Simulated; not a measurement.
## WN2: a failed or faulty run and its cure

System: WN2 (R-3m, 3 atoms in the cell).
Method of the first run: DFT PBE, scalar-relativistic, plane waves, PAW.

The structure derives from an entry of the Crystallography Open Database. Text and figures count atoms from 1; the logs count them from 0 in places.

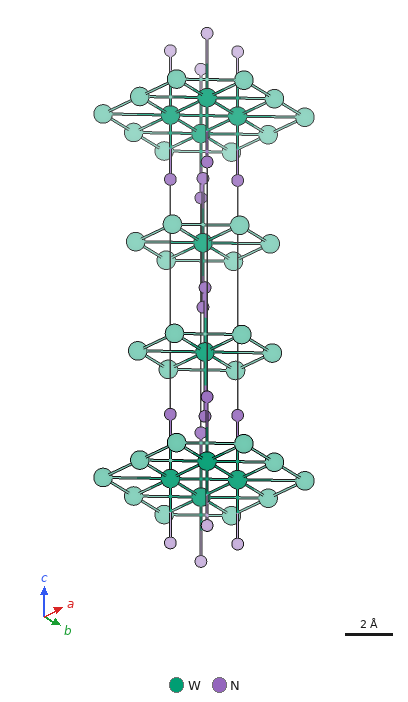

**Figure 1.** The structure as given in the input (ball-and-stick view of the cell 3 times as large as that of the calculation, set on its symmetry axes, seen at an oblique angle; neighbours outside the cell are drawn fainter).

Input, the first run:
```yaml
crystal:
  lattice:
    - [1.4449992602, 0.8342707119, 5.46667]
    - [-1.4449992602, 0.8342707119, 5.46667]
    - [0.0, -1.6685414237, 5.46667]
  atoms:
    - { symbol: W, position: [0.0, 0.0, 0.0] }
    - { symbol: "N", position: [0.177, 0.177, 0.177] }
    - { symbol: "N", position: [0.823, 0.823, 0.823] }
basis:
  ecutwfc: "15 Ha"
  precision: f64
kpoints:
  mp_grid: { grid: [6, 6, 6] }
hamiltonian:
  xc: pbe
scf:
  occupations: { method: gaussian, width: 0.1 }
  n_extra_bands: 0
  mixing: { algorithm: msr1, beta: 0.072, ndim: 1 }
  max_iter: 100
output:
  forces: true
  stress: true
  eigenvalues: true
```

Command:
```bash
dft run input.yaml --threads 1 --pin off --max-ram 1331MiB --backend cpu --events-out ev --progress --plain --runs-dir out
```

Hardware: 1 CPU thread, shared host.

Output (the first run):
```
Error: inconsistent input (scf.n_extra_bands, scf.occupations.method): n_bands = 12 leaves no empty band above the 12 bands per channel that the deck's 24 electrons occupy, and the occupations search for the Fermi level (a smearing at a finite width, or tetrahedra): a level found among occupied bands alone can fill a metal as an insulator; raise scf.n_extra_bands until at least 13 bands are solved (omitted, it auto-derives to 16) (see scf.n_extra_bands in the input reference)
```

> Diagnose this run and give a change of the input that cures it.

The program refused the input: “inconsistent input (scf.n_extra_bands, scf.occupations.method): n_bands = 12 leaves no empty band above the 12 bands per channel that the deck's 24 electrons occupy, and the occupations search for the Fermi level (a smearing at a finite width, or tetrahedra): a level found among occupied bands alone can fill a metal as an insulator …”

A run of the same system that converges differs from this input as follows (lines with − go, lines with + come):
```diff
-  n_extra_bands: 0
```

Output, shortened to warnings, some set-up lines, iterations and results (the second run):
```
Warning: basis.ecutwfc = 408.17079368981996 eV is below the records' recommended 420 eV, and the density's cutoff is lower with it unless basis.ecutrho_ratio is high enough to keep the records' density cutoff: compare with a run at a higher cutoff
Basis set: ecut = 408.17079368981996 eV, 757 PW (Γ), FFT grids on a1−a3, a2−a3, a3, exchange–correlation on 40×40×80 points (8 copies of the dense FFT grid, shifted against one another)
Symmetry: 12 space group operations
k-points: 32 of 216
Initial density: superposition of atomic densities (neutral atoms: chi_scale 0, normalization atom), corrected by the library's trained network
[...]
SCF iter   1: F=—  HF=-11144.253979 eV  |F-HF|=—  |Δ(HF+E_count)|=         —  Δρ=9.88e-3  dr2=7.97e-2  ethr=1.77e-3  ⟨swp⟩=5.2  Hψ=2227  notcnv=0
SCF iter   2: F=—  HF=-11144.252963 eV  |F-HF|=—  |Δ(HF+E_count)|=   1.02e-3  Δρ=8.33e-3  dr2=5.18e-2  ethr=3.32e-4  ⟨swp⟩=1.0  Hψ=768  notcnv=0
SCF iter   3: F=—  HF=-11144.251774 eV  |F-HF|=—  |Δ(HF+E_count)|=   1.19e-3  Δρ=7.16e-3  dr2=3.46e-2  ethr=2.16e-4  ⟨swp⟩=1.0  Hψ=512  notcnv=0
SCF iter   4: F=—  HF=-11144.250990 eV  |F-HF|=—  |Δ(HF+E_count)|=   7.84e-4  Δρ=6.25e-3  dr2=2.36e-2  ethr=1.44e-4  ⟨swp⟩=1.0  Hψ=512  notcnv=0
SCF iter   5: F=—  HF=-11144.250491 eV  |F-HF|=—  |Δ(HF+E_count)|=   4.98e-4  Δρ=5.54e-3  dr2=1.63e-2  ethr=9.82e-5  ⟨swp⟩=1.0  Hψ=512  notcnv=0
[... 65 lines ...]
SCF iter  71: F=—  HF=-11144.249818 eV  |F-HF|=—  |Δ(HF+E_count)|=   6.70e-8  Δρ=9.04e-5  dr2=2.31e-6  ethr=1.06e-8  ⟨swp⟩=1.0  Hψ=1152  notcnv=0
SCF iter  72: F=—  HF=-11144.249818 eV  |F-HF|=—  |Δ(HF+E_count)|=   6.38e-7  Δρ=1.35e-5  dr2=5.52e-8  ethr=4.17e-10  ⟨swp⟩=3.0  Hψ=3654  notcnv=0
SCF iter  73: F=-11144.249818 eV  HF=-11144.249818 eV  |F-HF|=3.46e-9  |Δ(HF+E_count)|=   1.38e-8  Δρ=3.58e-6  dr2=4.85e-9  ethr=2.30e-10  ⟨swp⟩=2.0  Hψ=1851  notcnv=0
SCF iter  74: F=-11144.249818 eV  HF=-11144.249818 eV  |F-HF|=3.46e-9  |Δ(HF+E_count)|=    0.00e0  Δρ=3.58e-6  dr2=4.86e-9  ethr=2.02e-11  ⟨swp⟩=2.0  Hψ=1750  notcnv=0
SCF 1 converged in 74 iterations: F = -11144.249818 eV  dr2 = 4.86e-9
SCF converged after 74 iterations
Free energy (F): -11144.249818 eV
Harris-Foulkes:  -11144.249818 eV  (|F-HF|=3.46e-9)
Internal energy: -11144.234195 eV  (E = F + TS)
E sigma→0 (E₀):  -11144.242007 eV
Entropy (-TS):   -0.015623 eV (-5.208 meV/atom)
Fermi energy:    11.859945 eV
--- Per-component energies (eV) ---
  E_band       = -199.252730
  E_kinetic    = 685.755217
  E_local      = -1247.446044  (includes V_loc(G=0)·N_el)
  E_nonlocal   = 96.119697
  E_hartree    = 402.922323
  E_xc         = -379.126902
  E_vxc        = -380.891600  (∫ρ·V_xc dr)
  E_paw        = -8812.974119  (= ΣΔE_a)
  E_vpaw       = -158.637304  (= ΣTr[D̂ρ^β])
  E_aug_tail   = 0.000074  (compensation charges beyond the density's cutoff)
  E_ewald      = -1889.484441
  E_smearing   = -0.015623  (= −TS)
  E_closure    = 0.000000  (closes the sum)
  Σ components = -11144.249818   (vs F -11144.249818, Δ=0.00e0)
--- Forces (eV/Å), atoms counted from 1 ---
  atom   1  W      0.00000000    -0.00000000    -0.00000000
  atom   2  N      0.00000000     0.00000000     0.85163366
  atom   3  N      0.00000000    -0.00000000    -0.85163366
  max |Σ_I F_I| component: 2.22e-16 eV/Å
--- Stress (GPa, compression-positive) ---
      -19.962850      -0.000000      -0.000000
        0.000000     -19.962850       0.000000
        0.000000       0.000000     -14.602716
  P = ⅓ Tr σ = -18.1761 GPa (-181.761 kbar)
```

The two runs side by side:

```tsv
quantity	the first run	the second run
outcome	refused	converged
free energy per atom (eV)	–	−3714.7499
gap on the mesh (eV)	–	0.00
pressure (GPa)	–	−18.18
volume per atom (Å³)	–	13.18
largest force (eV/Å)	–	0.852
SCF iterations	–	74
irreducible k-points	–	32
plane waves at Γ	–	757
```

Notes on the second run: The program warns: the cutoff is below the recommended one. Spin–orbit coupling is left out, which matters for W.
